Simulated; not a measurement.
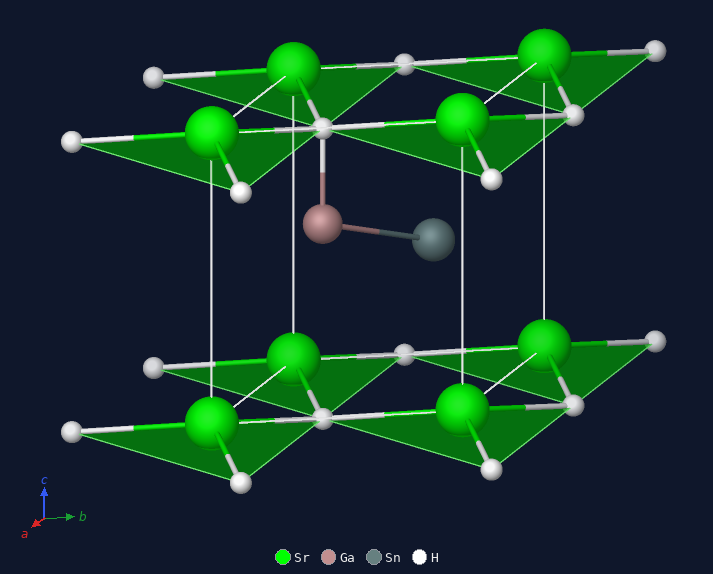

The figure gives a polyhedral picture of the atoms, viewed slightly off an axis. Atoms at the boundary of the conventional unit cell (the box) are drawn once for each face, edge or corner they touch. Some atoms of the next cells are drawn as well.

SrGaSnH, space group P3m1 (No. 156), a = 4.449 Å, b = 4.449 Å, c = 5.238 Å, α = 90.00°, β = 90.00°, γ = 120.00°. The model was built from a structure listed in the Materials Project. The cell was then strained or its atoms displaced on purpose. It went into a calculation with the program.

This one geometry was computed with an electronic-structure code (DFT, plane waves, PAW) at three levels of theory: HSE06, PBE and r2SCAN. It was relaxed with r2SCAN and then strained.

Question: How does the band gap change with the level of theory?

Answer: PBE: a gap of 0.45 eV, indirect; r2SCAN: a gap of 0.75 eV, indirect; HSE06: a gap of 0.88 eV, indirect.

Question: Collect the results in a table.

Answer:
| level | cutoff (eV) | k-mesh of the run's cell | gap (eV) | pressure (GPa) |
| --- | --- | --- | --- | --- |
| HSE06 | 420 | 6×6×4 | 0.88 | -0.3 |
| PBE | 420 | 6×6×6 | 0.45 | 0.6 |
| r2SCAN | 500 | 6×6×6 | 0.75 | -0.5 |

Gaps are taken on the k-mesh, the band path or extra points of each run.

Wall times with 4 atoms in the input: PBE single point, 3.6 s; r2SCAN single point, 7.5 s; HSE06 single point, 1.7 min. They ran on 4 threads of Arm Neoverse V1. Launch command: `dft run input.yaml --threads 4 --pin off --max-ram 4608MiB --backend cpu --events-out ev --progress --plain --runs-dir out`. This isn't a like-for-like benchmark. The hosts were shared, so the times are rough. The program was a development build.
